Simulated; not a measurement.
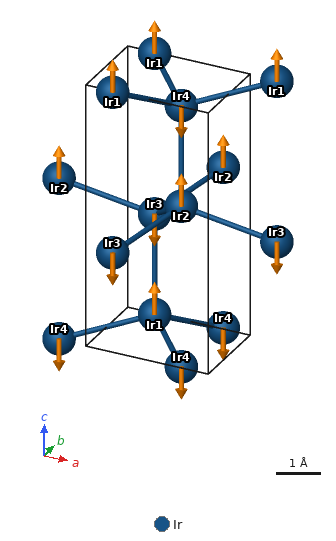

This is a relaxation of crystalline Ir (a generated structure, set up in P6_3/mmc). The starting structure is drawn; orange arrows show the displacements (the part carried along by the change of the cell is left out), 50 times their true length.

Style: ball-and-stick. Shown: the cell of the calculation, slightly off an axis.

Case: Si → Ir on all its sites, cell and atoms relaxed.

Method: DFT LDA, scalar-relativistic, plane waves, PAW. Settings: plane-wave cutoff 420 eV; k-point mesh 12 × 12 × 8; occupations gaussian; smearing width 0.1 eV; no spin polarisation; cell and atoms relaxed; force threshold 0.01 eV/Å; at most 60 steps.

What happened in the run?

The largest moves relative to the cell, 0.016 Å, are those of Ir1, Ir2, Ir3 and Ir4. Ir1 goes along +c. The drawn cell changes as follows: a = b 3.926 → 3.904 Å (−0.5 %), c 6.182 → 6.246 Å (+1.0 %); the volume changes by −0.1 %. Among the contacts that change: Ir1–Ir3 2.381 → 2.374 Å. The space group stays P6_3/mmc (No. 194). Over 3 accepted moves (4 points after the start) the energy falls by 2.5 meV per cell of the calculation. The largest force component goes from 0.068 to 0.0022 eV/Å. The pressure goes from −0.34 to 0.01 GPa. At 1 point the geometry stayed and the basis and grid were re-selected for the new cell (energy shift of less than 0.05 meV per cell of the calculation at most each time).

The LDA cell relaxation behind this (4 atoms in its input) took 22 s (wall time) on one thread of AMD EPYC 9R45 (Zen 5), with a peak memory of 0.56 GiB. Command: `dft run input.yaml --threads 1 --pin off --max-ram 2560MiB --backend cpu --events-out ev --progress --plain --runs-dir out`. The host was shared with other jobs. The program was a development build.
